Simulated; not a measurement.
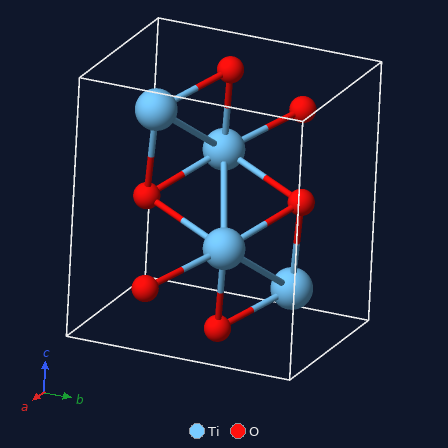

System: Ti₄O₅, space group I4/m (No. 87). The picture shows the cell.

Starting cell:
```
CELL_PARAMETERS angstrom
-3.27198 3.27198 2.06155
3.27198 -3.27198 2.06155
3.27198 3.27198 -2.06155
ATOMIC_POSITIONS crystal
Ti 0.60705 0.21536 0.82241
Ti 0.21536 0.39295 0.60831
Ti 0.78464 0.60705 0.39169
Ti 0.39295 0.78464 0.17759
O 0.90809 0.30756 0.21565
O 0.30756 0.09191 0.39947
O 0.69244 0.90809 0.60053
O 0.09191 0.69244 0.78435
O 0.50000 0.50000 0.00000
```

How it was computed, with an electronic-structure code: one atom of a crystal moved along a line, all else fixed, by plane-wave density functional theory with PAW datasets, free energies less that of the undisturbed cell, pressure positive in compression; scalar-relativistic. Level: PBEsol, no spin polarisation.

- wave cutoff: 420 eV
- k mesh: 12×12×12
- occupations: Gaussian
- smearing width: 0.15 eV
- k shift: (0, 0, 0) (mesh steps)
- start: relaxed
- moved atom: 5
- direction: (0, 0, 1) (Cartesian unit vector)

The points at displacement −0.1333, 0.0667 and 0.2 follow from computed ones by symmetry.

Predict the energy change, force along the direction (sum over moved atoms) and pressure against displacement. The displacement takes the values −0.2000, −0.1333, −0.0667, 0.0000, 0.0333, 0.0667, 0.1000, 0.1333, 0.1667, 0.2000 Å.

The energy rises on both sides of the starting structure, which is therefore the lowest of these points. The energy change is 0.2702 eV/cell at displacement −0.2000 Å and 0.2702 eV/cell at 0.2000 Å; the lowest computed point is at displacement 0.0000 Å (0.0000 eV/cell), in a single well. The force along the direction (sum over moved atoms) falls from 2.85 eV/Å at displacement −0.2000 Å to −2.85 eV/Å at 0.2000 Å, and changes sign near 0.000 Å. The pressure goes from 1.738 GPa at displacement −0.2000 Å to 1.738 GPa at 0.2000 Å, not monotonically, with a low of 0.024 GPa at 0.0000 Å. The harmonic force constant k (E = k x²/2 near the start) is 12.8 eV/Å².

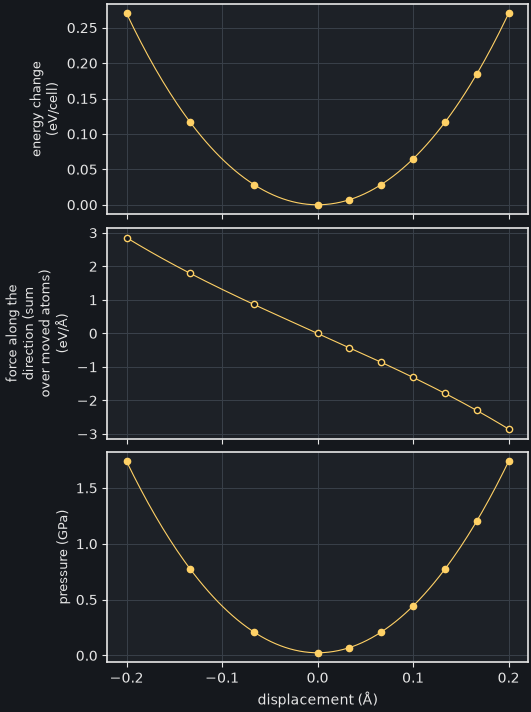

Keep in mind: no spin polarisation, a magnetic state may lie lower.

Cost: 7 of the runs behind this (PBEsol single point; inputs of 9 atoms) took 9.7 to 56 s of wall time each (median 55 s), on 2 threads of AMD EPYC 9R45 (Zen 5). Launch command: `dft run input.yaml --threads 2 --pin off --max-ram 5120MiB --backend cpu --events-out ev --progress --plain --runs-dir out`. The hosts were shared with other jobs. The program was a development build.
